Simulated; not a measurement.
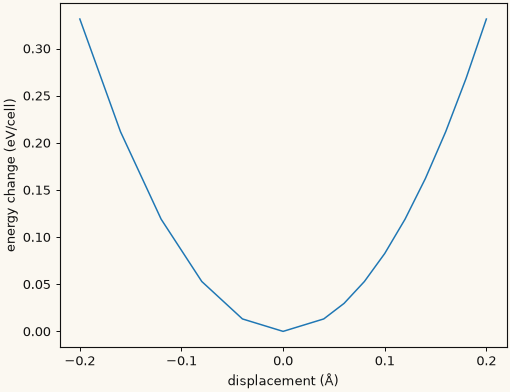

The plot gives the computed energy change against displacement for Hf₃N₄, space group R-3m (No. 166).

Starting cell:
```
CELL_PARAMETERS angstrom
1.70459 0.98415 8.41159
-1.70459 0.98415 8.41159
0.00000 -1.96830 8.41159
ATOMIC_POSITIONS crystal
Hf 0.22199 0.22199 0.22199
Hf 0.77801 0.77801 0.77801
Hf 0.00000 0.00000 0.00000
N 0.62189 0.62189 0.62189
N 0.86774 0.86774 0.86774
N 0.13226 0.13226 0.13226
N 0.37811 0.37811 0.37811
```

Calculation: one atom of a crystal moved along a line, all else fixed, by plane-wave density functional theory with PAW datasets, free energies less that of the undisturbed cell, pressure positive in compression; scalar-relativistic. Level: PBEsol, no spin polarisation.

- wave cutoff: 420 eV
- k mesh: 12×12×12
- occupations: Gaussian
- smearing width: 0.05 eV
- k shift: (0, 0, 0) (mesh steps)
- start: as given
- moved atom: 3
- direction: (0, 0, 1) (Cartesian unit vector)

The points at displacement −0.16, −0.08, 0.04, 0.12 and 0.2 follow from computed ones by symmetry.

From this curve and the settings, what does the calculation give for the force along the direction (sum over moved atoms), pressure and gap on the k mesh at the same points?

The force along the direction (sum over moved atoms) falls from 3.32 eV/Å at displacement −0.20 Å to −3.32 eV/Å at 0.20 Å, and changes sign near 0.00 Å. The pressure goes from −4.486 GPa at displacement −0.20 Å to −4.486 GPa at 0.20 Å, not monotonically, with a low of −5.549 GPa at 0.00 Å. The gap on the k mesh stays open and runs from 1.188 eV at displacement −0.20 Å to 1.188 eV at 0.20 Å, with its least value, 1.035 eV, at 0.00 Å.

```csv
displacement (Å),force along the direction (sum over moved atoms) (eV/Å),pressure (GPa),gap on the k mesh (eV)
-0.20,3.32,-4.486,1.188
-0.16,2.65,-4.870,1.137
-0.12,1.99,-5.167,1.095
-0.08,1.32,-5.380,1.062
-0.04,0.66,-5.507,1.042
0.00,0.00,-5.549,1.035
0.04,-0.66,-5.507,1.042
0.06,-0.99,-5.454,1.051
0.08,-1.32,-5.380,1.062
0.10,-1.65,-5.284,1.077
0.12,-1.99,-5.167,1.095
0.14,-2.32,-5.029,1.115
0.16,-2.65,-4.870,1.137
0.18,-2.99,-4.689,1.162
0.20,-3.32,-4.486,1.188
```

Caveats: reference crystal is not relaxed.

Cost: 10 of the runs behind this (PBEsol single point; inputs of 7 atoms) needed 18 to 31 s of wall time each (median 21 s), on 2 threads of Intel Xeon 6975P-C (Granite Rapids). Launch command: `dft run input.yaml --threads 2 --pin off --max-ram 5120MiB --backend cpu --events-out ev --progress --plain --runs-dir out`. The hosts were shared, so the times are rough. The program was a development build.
